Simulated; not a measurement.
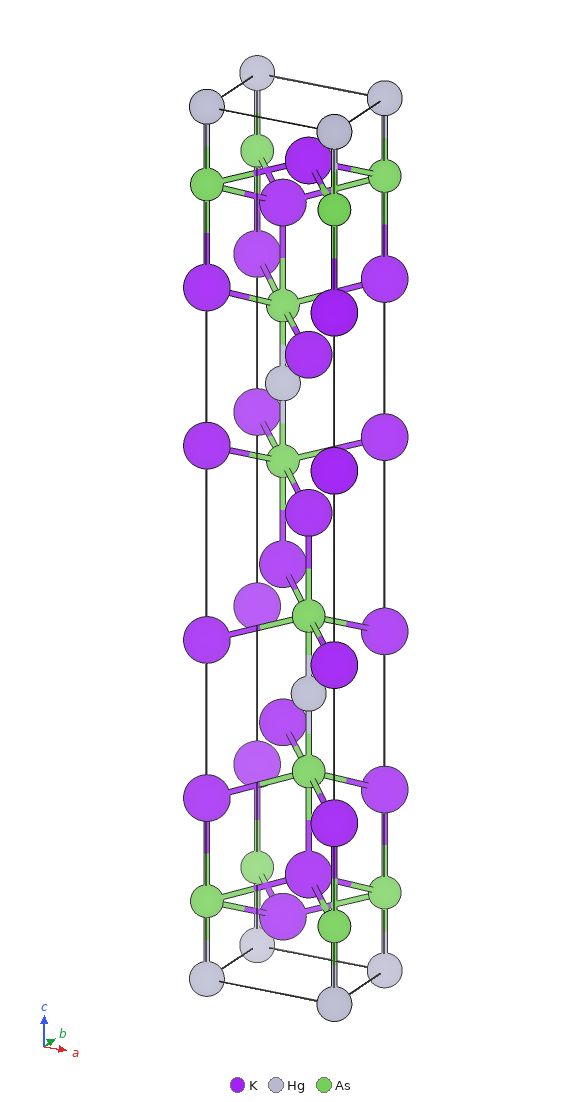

A ball-and-stick rendering, viewed slightly off an axis. The edges of the conventional unit cell are marked.

K$_{4}$HgAs$_{2}$, space group R-3m (No. 166), a = 5.753 Å, b = 5.753 Å, c = 27.890 Å, α = 90.00°, β = 90.00°, γ = 120.00°. It goes back to a structure as deposited in the Crystallography Open Database. Earlier steps of the study may have refined or changed the cell and positions. An electronic-structure calculation with the program was run on it.

This one geometry was computed with an electronic-structure code (DFT, plane waves, PAW) at five levels of theory: r2SCAN, PBE with spin-orbit coupling, PBE0, PBE and HSE06. It was relaxed beforehand with r2SCAN.

> How does the band gap change with the level of theory?

PBE with spin-orbit coupling: a gap of 0.75 eV, direct; PBE: a gap of 0.77 eV, indirect; r2SCAN: a gap of 1.09 eV, indirect; HSE06: a gap of 1.36 eV, indirect; PBE0: a gap of 1.98 eV, indirect.

> Collect the results in a table.

| level | cutoff (eV) | k-mesh of the run's cell | gap (eV) | pressure (GPa) |
| --- | --- | --- | --- | --- |
| r2SCAN | 500 | 6×6×6 | 1.09 | 0.0 |
| PBE with spin-orbit coupling | 420 | 6×6×6 | 0.75 | 0.5 |
| PBE0 | 420 | 4×4×4 | 1.98 | 0.2 |
| PBE | 420 | 6×6×6 | 0.77 | 0.6 |
| HSE06 | 420 | 4×4×4 | 1.36 | 0.2 |

Gaps are taken on the k-mesh, the band path or extra points of each run.

Time and hardware: 5 timed runs behind this (inputs of 7 atoms) needed 11 s to 1.8 min of wall time each (median 21 s), on 2 threads of AMD EPYC 7R13 (Zen 3), plus one NVIDIA H100 GPU for 3 of the runs. For example: PBE band structure, 16 s on 2 threads; HSE06 single point, 1.8 min on one NVIDIA H100 GPU, with 2 threads. The times give a sense of scale, and aren't a controlled comparison. The hosts were shared with other jobs. The program was a development build.
